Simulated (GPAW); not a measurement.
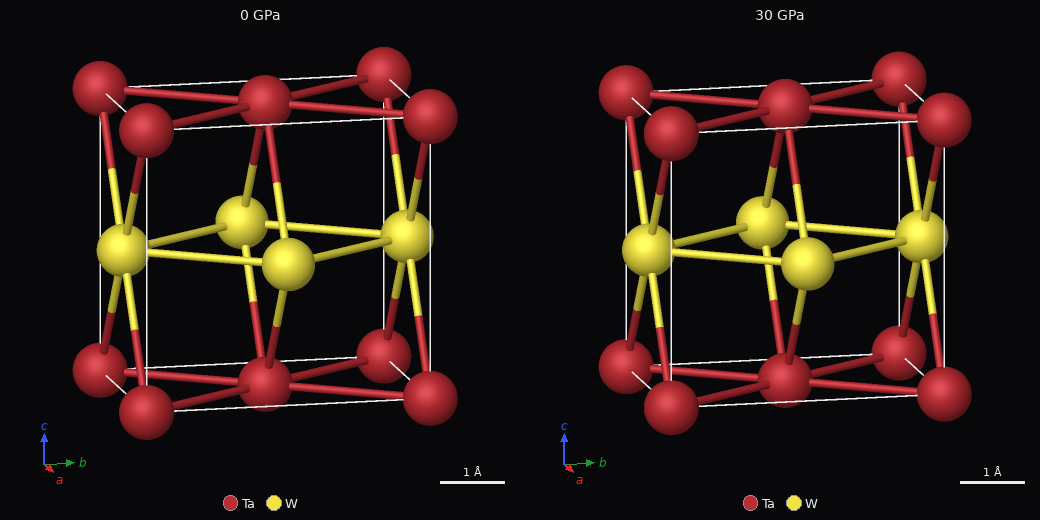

TaW, space group Cmmm (No. 65), relaxed (cell and atoms) under a series of hydrostatic pressures; the conventional cell is drawn at the lowest and the highest, to one scale (sticks follow a distance rule). The start was a structure listed in the Materials Project. It needn't be the stable form of this composition.

Alike in all runs: GPAW 26.7.0; functional PBEsol; potentials PAW data sets generated in the run's folder for this functional; cutoff 600 eV; k mesh 7 × 7 × 5 on the run's cell of 2 atoms; occupations fermi-dirac, width 0.05 eV; no spin polarisation; no spin-orbit coupling.

| pressure (GPa) | volume (Å³/atom) | a (Å) | b (Å) | c (Å) |
| --- | --- | --- | --- | --- |
| 0.1 | 16.521 | 3.196 | 4.570 | 4.524 |
| 2.0 | 16.401 | 3.188 | 4.558 | 4.515 |
| 5.0 | 16.225 | 3.177 | 4.539 | 4.501 |
| 9.9 | 15.953 | 3.159 | 4.508 | 4.481 |
| 19.9 | ? | ? | ? | ? |
| 30.0 | 15.031 | 3.108 | 4.398 | 4.399 |

### Fit a third-order Birch-Murnaghan equation to the rows given and use it to fill in the volume that is left out.

The fit gives V0 = 16.52 Å³/atom, B0 = 263 GPa and B0′ = 3.9, which puts the volume at 19.9 GPa at 15.46 Å³/atom. The run gave volume 15.461 Å³/atom; a 3.130 Å; b 4.448 Å; c 4.442 Å.

### Which axis yields most up to 30 GPa?

The b axis: a −2.8 %, b −3.8 %, c −2.8 %, against −9.0 % in volume.

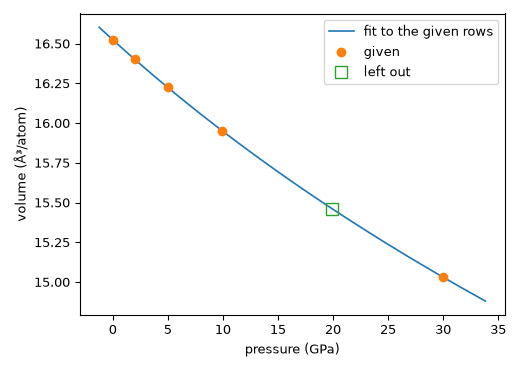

Volume against pressure, with the fit. The structure was kept in its own symmetry, so a change to another phase within this range wouldn't be seen.

Caveat: later steps reuse the first step's grids; spin-orbit coupling is left out, which matters for Ta and W, if less for volumes and forces than for levels.

Timing: 6 timed runs behind this (PBEsol cell relaxation; inputs of 2 atoms) took 83 s to 2 min of wall time each (median 93 s), on one thread of Arm Neoverse V2. The hosts were shared with other jobs, which can slow a run.
